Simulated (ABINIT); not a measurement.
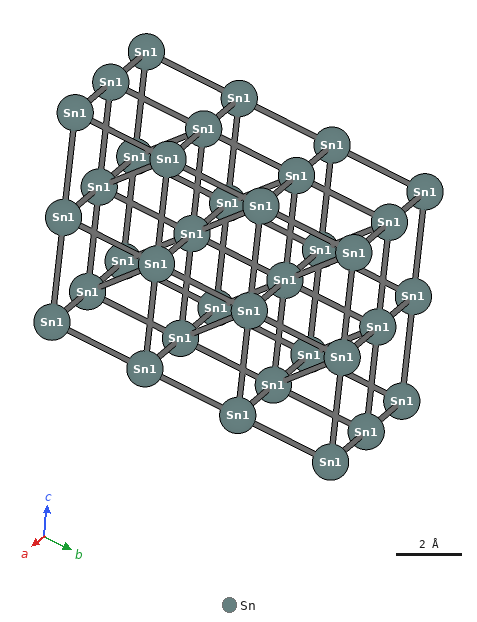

Fig. 1: The input geometry (ball-and-stick view of the cell of the calculation, repeated 2 × 3 × 2, seen slightly off an axis; atoms are numbered from 1 in the order of the input).

Optical-spectrum calculation, with input and output: Sn (part 1 of 2)

System: Sn (P-1, 1 atom in the cell).
Method: Kohn-Sham DFT of a periodic cell, PBE, PseudoDojo NC SR PBE v0.4.1 standard, no spin polarisation (ABINIT 10.8.3).

The structure derives from a Materials Project entry.

The program's output
```
.Version 10.8.3 of ABINIT
 DATASET    1 : space group P-1 (#  2); Bravais aP (primitive triclinic)
================================================================================
 Values of the parameters that define the memory need for DATASET  1.
     intxc =       0    ionmov =       0      iscf =       7    lmnmax =       6
     lnmax =       6     mgfft =      36  mpssoang =       3    mqgrid =    3001
     natom =       1  nloc_mem =       1    nspden =       1   nspinor =       1
    nsppol =       1      nsym =       2    n1xccc =    2501    ntypat =       1
    occopt =       6   xclevel =       2
       mpw =        1850          nfft =       46656          nkpt =         868
================================================================================
================================================================================

 DATASET    2 : space group P-1 (#  2); Bravais aP (primitive triclinic)
================================================================================
 Values of the parameters that define the memory need for DATASET  2.
     intxc =       0    ionmov =       0      iscf =      -3    lmnmax =       6
     lnmax =       6     mgfft =      36  mpssoang =       3    mqgrid =    3001
     natom =       1  nloc_mem =       1    nspden =       1   nspinor =       1
    nsppol =       1      nsym =       2    n1xccc =    2501    ntypat =       1
    occopt =       6   xclevel =       2
       mpw =        1850          nfft =       46656          nkpt =         868
================================================================================
================================================================================

 DATASET    3 : space group P-1 (#  2); Bravais aP (primitive triclinic)
================================================================================
 Values of the parameters that define the memory need for DATASET  3.
     intxc =       0    ionmov =       0      iscf =       7    lmnmax =       6
     lnmax =       6     mgfft =      36  mpssoang =       3    mqgrid =    3001
     natom =       1  nloc_mem =       1    nspden =       1   nspinor =       1
    nsppol =       1      nsym =       2    n1xccc =    2501    ntypat =       1
    occopt =       6   xclevel =       2
       mpw =        1850          nfft =       46656          nkpt =         868
================================================================================
================================================================================

--------------------------------------------------------------------------------
------------- Echo of variables that govern the present computation ------------
--------------------------------------------------------------------------------
 -outvars: echo values of preprocessed input variables --------
            acell      6.1776705897E+00  6.2425157951E+00  6.2122986369E+00 Bohr
              amu      1.18710000E+02
          chkprim           0
      chksymtnons           0
             ecut      3.50000000E+01 Hartree
           getden1          0
           getden2          1
           getden3          0
           getwfk1          0
           getwfk2          0
           getwfk3          2
             iscf1          7
             iscf2         -3
             iscf3          7
                       outvar_i_n : Printing only first  50 k-points.
              ixc          11
           jdtset        1    2    3
                       outvar_i_n : Printing only first  50 k-points.
         kptrlatt       12    0    0      0   12    0      0    0   12
          kptrlen      7.40808938E+01
            natom           1
            nband1         11
            nband2         19
            nband3         15
           nbdbuf1          0
           nbdbuf2          4
           nbdbuf3          0
           ndtset           3
            ngfft          36      36      36
             nkpt         868
            nstep1         80
            nstep2        120
            nstep3         80
             nsym           2
           ntypat           1
                       prtocc : prtvol=0, do not print more k-points.
                       prtocc : prtvol=0, do not print more k-points.
                       prtocc : prtvol=0, do not print more k-points.
           occopt           6
        optdriver1          0
        optdriver2          0
        optdriver3          8
           prtden1          1
           prtden2          0
           prtden3          1
        prtebands           0
           prteig           0
           prtevk1          0
           prtevk2          0
           prtevk3          1
            prtwf1          0
            prtwf2          1
            prtwf3          1
            rprim     -5.7849206140E-01  5.8052764480E-01  5.7300487650E-01
                       5.7429102350E-01 -5.8168520570E-01  5.7604873220E-01
                       5.7286641620E-01  5.8211350710E-01 -5.7703373730E-01
          spgroup           2
           tolsym      1.00000000E-06
           tolvrs1     1.00000000E-12
           tolvrs2     0.00000000E+00
           tolvrs3     0.00000000E+00
           tolwfr1     0.00000000E+00
           tolwfr2     1.00000000E-12
           tolwfr3     0.00000000E+00
           tsmear      3.67493222E-03 Hartree
            typat      1
         wfk_task1          0
         wfk_task2          0
         wfk_task3          7
                       outvars : Printing only first  50 k-points.
            znucl       50.00000

================================================================================

 chkinp: Checking input parameters for consistency, jdtset=   1.

 chkinp: Checking input parameters for consistency, jdtset=   2.

 chkinp: Checking input parameters for consistency, jdtset=   3.

================================================================================
== DATASET  1 ==================================================================

--- !DatasetInfo
iteration_state: {dtset: 1, }
dimensions: {natom: 1, nkpt: 868, mband: 11, nsppol: 1, nspinor: 1, nspden: 1, mpw: 1850, }
cutoff_energies: {ecut:  35.0, pawecutdg:  -1.0, }
electrons: {nelect:   1.40000000E+01, charge:   0.00000000E+00, occopt:   6.00000000E+00, tsmear:   3.67493222E-03, }
meta: {optdriver: 0, ionmov: 0, optcell: 0, iscf: 7, paral_kgb: 0, }
...

 Exchange-correlation functional for the present dataset will be:
  GGA: Perdew-Burke-Ernzerhof functional - ixc=11
  J.P.Perdew, K.Burke, M.Ernzerhof, PRL 77, 3865 (1996)

 Real(R)+Recip(G) space primitive vectors, cartesian coordinates (Bohr,Bohr^-1):
 R(1)= -3.5737334  3.5863086  3.5398354  G(1)=  0.0000689  0.1397179  0.1410163
 R(2)=  3.5850208 -3.6311791  3.5959933  G(2)=  0.1397621  0.0011611  0.1399241
 R(3)=  3.5588173  3.6162629 -3.5847059  G(3)=  0.1402703  0.1391339  0.0006530
 Unit cell volume ucvol=  1.8357504E+02 bohr^3
 Angles (23,13,12)=  1.09999645E+02  1.08911593E+02  1.09866420E+02 degrees

 getcut: wavevector=  0.0000  0.0000  0.0000  ngfft=  36  36  36
         ecut(hartree)=     35.000   => boxcut(ratio)=   2.16556

--- Pseudopotential description ------------------------------------------------
- pspini: atom type   1  psp file is ./Sn.upf
  50.00000  14.00000  171031                  znucl, zion, pspdat
12 -101130 2 -1 1628                          pspcod,pspxc,lmax,lloc,mmax
     nproj     2     2     2

   4.57113493E+02                                ecore*ucvol(ha*bohr**3)
--------------------------------------------------------------------------------

================================================================================

--- !BeginCycle
iteration_state: {dtset: 1, }
solver: {iscf: 7, nstep: 80, nline: 4, wfoptalg: 0, }
tolerances: {tolvrs: 1.00E-12, }
...

     iter   Etot(hartree)      deltaE(h)  residm     vres2
 ETOT  1  -78.755933787282    -7.876E+01 5.528E-01 7.956E-01
 ETOT  2  -78.804843529487    -4.891E-02 1.074E-01 1.334E+00
 ETOT  3  -78.805019106190    -1.756E-04 2.014E-02 3.845E-01
 ETOT  4  -78.805083141644    -6.404E-05 1.715E-03 5.747E-04
 ETOT  5  -78.805083264551    -1.229E-07 2.726E-04 1.402E-05
 ETOT  6  -78.805083267224    -2.673E-09 2.474E-04 2.506E-08
 ETOT  7  -78.805083267227    -3.368E-12 1.522E-04 6.955E-09
 ETOT  8  -78.805083267229    -1.748E-12 8.007E-05 4.033E-11
 ETOT  9  -78.805083267228     1.165E-12 1.190E-04 9.567E-14

 At SCF step    9       vres2   =  9.57E-14 < tolvrs=  1.00E-12 =>converged.

 Cartesian components of stress tensor (hartree/bohr^3)
  sigma(1 1)= -2.34962022E-05  sigma(3 2)= -1.72191484E-05
  sigma(2 2)= -5.13435657E-06  sigma(3 1)=  3.58327156E-06
  sigma(3 3)= -2.33825861E-05  sigma(2 1)= -5.41694422E-06

--- !ResultsGS
iteration_state: {dtset: 1, }
comment   : Summary of ground state results
lattice_vectors:
- [ -3.5737334,   3.5863086,   3.5398354, ]
- [  3.5850208,  -3.6311791,   3.5959933, ]
- [  3.5588173,   3.6162629,  -3.5847059, ]
lattice_lengths: [   6.17767,    6.24252,    6.21230, ]
lattice_angles: [110.000, 108.912, 109.866, ] # degrees, (23, 13, 12)
lattice_volume:   1.8357504E+02
convergence: {deltae:  1.165E-12, res2:  9.567E-14, residm:  1.190E-04, diffor: null, }
etotal    :  -7.88050833E+01
entropy   :   0.00000000E+00
fermie    :   2.32683413E-01
cartesian_stress_tensor: # hartree/bohr^3
- [ -2.34962022E-05,  -5.41694422E-06,   3.58327156E-06, ]
- [ -5.41694422E-06,  -5.13435657E-06,  -1.72191484E-05, ]
- [  3.58327156E-06,  -1.72191484E-05,  -2.33825861E-05, ]
pressure_GPa:   5.1009E-01
xred      :
- [  0.0000E+00,   0.0000E+00,   0.0000E+00, Sn]
cartesian_forces: # hartree/bohr
- [ -0.00000000E+00,  -0.00000000E+00,  -0.00000000E+00, ]
force_length_stats: {min:   0.00000000E+00, max:   0.00000000E+00, mean:   0.00000000E+00, }
...

 Integrated electronic density in atomic spheres:
 ------------------------------------------------
 Atom  Sphere_radius  Integrated_density
    1        2.00000         10.53888504
================================================================================

 ----iterations are completed or convergence reached----

 Mean square residual over all n,k,spin=   50.364E-09; max=  11.898E-05
 reduced coordinates (array xred) for    1 atoms
       0.000000000000      0.000000000000      0.000000000000
 rms dE/dt=  0.0000E+00; max dE/dt=  0.0000E+00; dE/dt below (all hartree)
    1       0.000000000000      0.000000000000      0.000000000000
```
